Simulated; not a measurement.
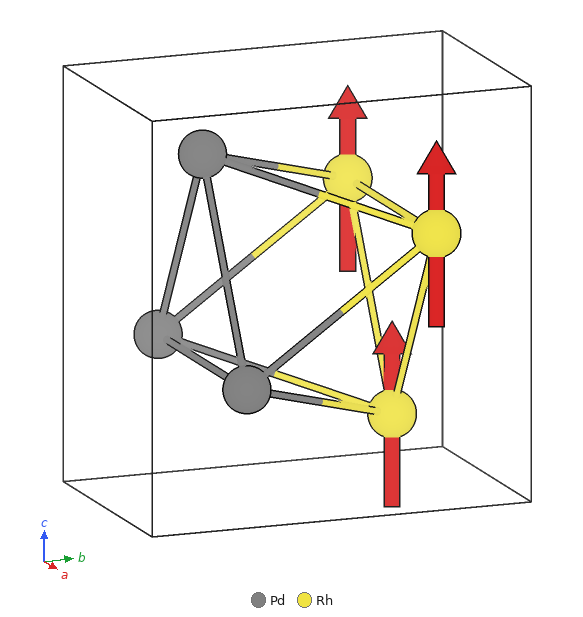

The figure gives a ball-and-stick picture of the atoms, viewed slightly off an axis. The edges of the simulation cell are marked. Arrows are the site magnetic moments above 0.25 μB; longer means larger, and red and blue are up and down (without spin-orbit coupling the axis itself is arbitrary).

This is the state reached for PdRh. Setup: DFT PBE, scalar-relativistic, plane waves, PAW; an energy cutoff of 420 eV, k-point mesh 16×10×10, Gaussian smearing of 0.1 eV, collinear spins.

> Read the magnetic state from the picture.

Ferromagnetic (within this cell). Site moments: 2 Rh +0.4 μB. The net spin moment of the whole cell is 1.3 μB, including what lies between the atoms and on sites without an arrow.

The structure comes from a structure listed in the Materials Project, with elements exchanged, so it need not be a known form of the compound. A relaxation with the program, DFT PBE, scalar-relativistic, plane waves, PAW gave the geometry drawn.

Time and hardware: the PBE cell relaxation behind this (4 atoms in its input) took 6.2 min on one thread of Intel Xeon 6975P-C (Granite Rapids), with a peak memory of 1.3 GiB. The host was shared with other jobs. The program was a development build.
